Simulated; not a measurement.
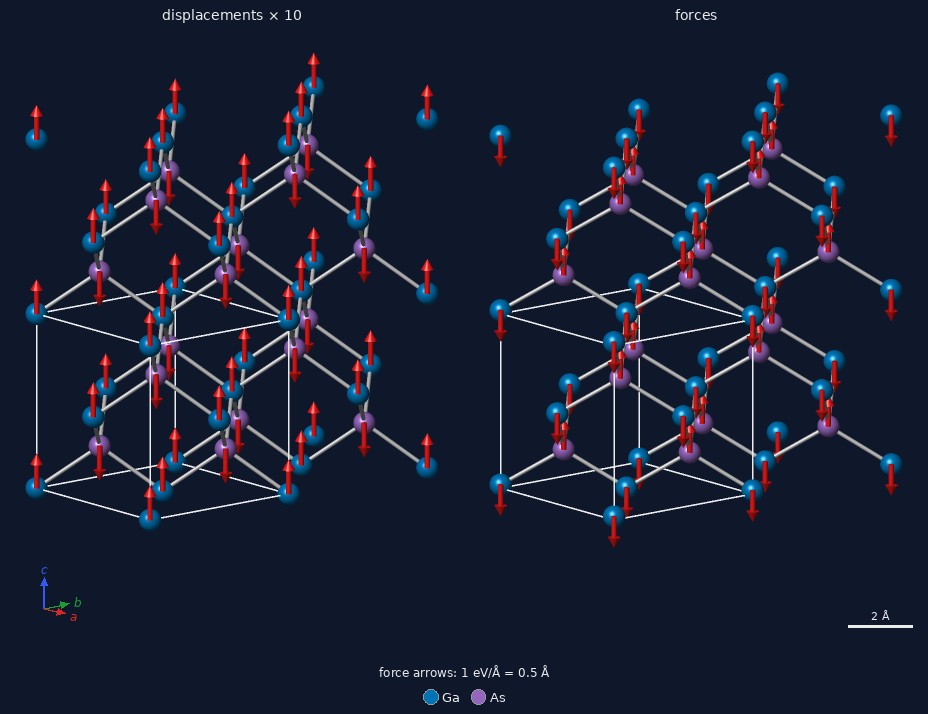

Left: a symmetric starting cell of GaAs, with red arrows for the displacements applied to it. Right: the displaced structure with the computed forces. The picture is a ball-and-stick view of the conventional cell (4 times the calculation's cell), repeated 1 × 2 × 2 with one cell outlined, seen from a free direction. Lengths and directions refer to the drawn axes.

The calculation used an electronic-structure code, DFT PBE, scalar-relativistic, plane waves, PAW. (plane-wave cutoff 420 eV; k-point mesh 12 × 12 × 12; occupations gaussian; smearing width 0.05 eV; no spin polarisation)

**Describe the distortion and the response.**

Atoms are displaced by 0.11 Å: As 0.11 Å along −c, Ga 0.11 Å along +c. No relaxation follows. The starting cell wasn't computed here and needn't be at equilibrium, so the pressure needn't be due to the change alone. The pressure is 4.8 GPa (not all of it need come from the change, since the unchanged cell can be under pressure at this level too). The principal stresses (compression positive) are 11.8 GPa along [1 1 0], 3.5 GPa along c, −1.0 GPa along [1 −1 0]. The largest forces, 2 eV/Å, act on Ga and As; on the As atom it points along +c. The forces point straight back along the displacements (cosine −1.00). Near-neighbour distances before and after: As–Ga 2.448 → 2.325 to 2.585 Å. The space group (tolerance 0.01 Å) goes from F-43m (No. 216) to Imm2 (No. 44).

Timing: the PBE single point behind this (2 atoms in its input) took 34 s (wall time) on one thread (processor not recorded). The program was a development build.
